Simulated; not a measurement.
The coordinates of a crystal:

```xyz
8
Lattice="5.7660 0.0000 0.0000 0.0000 5.7660 0.0000 0.0000 0.0000 5.7660" Properties=species:S:1:pos:R:3 pbc="T T T"
Ce    2.8830    0.0000    0.0000
S     5.7487    2.8657    2.8657
Ce    0.0000    2.8830    0.0000
S     2.8657    5.7487    2.8657
Ce    0.0000    0.0000    2.8830
S     2.8657    2.8657    5.7487
Ce    2.8830    2.8830    2.8830
S     5.7487    5.7487    5.7487
```

What does this file describe?

Chemical formula CeS. Strictly the space group is R3m (No. 160, within 0.01 Å). It is a distorted form of a face-centred cubic structure, space group Fm-3m (No. 225) within 0.25 Å: rock salt (NaCl type). With Z = 4, the cell contains 4 Ce, 4 S. The polyhedra are CeS6 octahedra; they share corners and edges. Around each Ce lie six S in an octahedral arrangement at 2.87 to 2.90 Å. The coordination shell of S holds six Ce in an octahedral arrangement at 2.87 to 2.90 Å. The bonds build a three-dimensional framework.

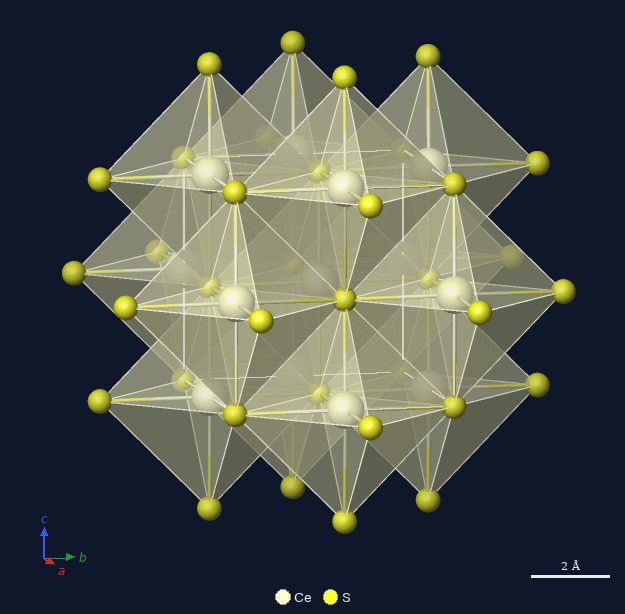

Polyhedral representation of a periodic structure, projected slightly off an axis. The drawn cell (a repeat of the simulation cell) is outlined; an atom on or near a face, edge or corner is repeated at each equivalent position. Some neighbours outside the box are added.

The structure was taken from a structure as deposited in the Crystallography Open Database. The cell was then strained or its atoms displaced on purpose. It went into a calculation with the program.

The run behind this (2 atoms in its input) took 2.4 min (wall time) on one thread (processor not recorded). The program was a development build.
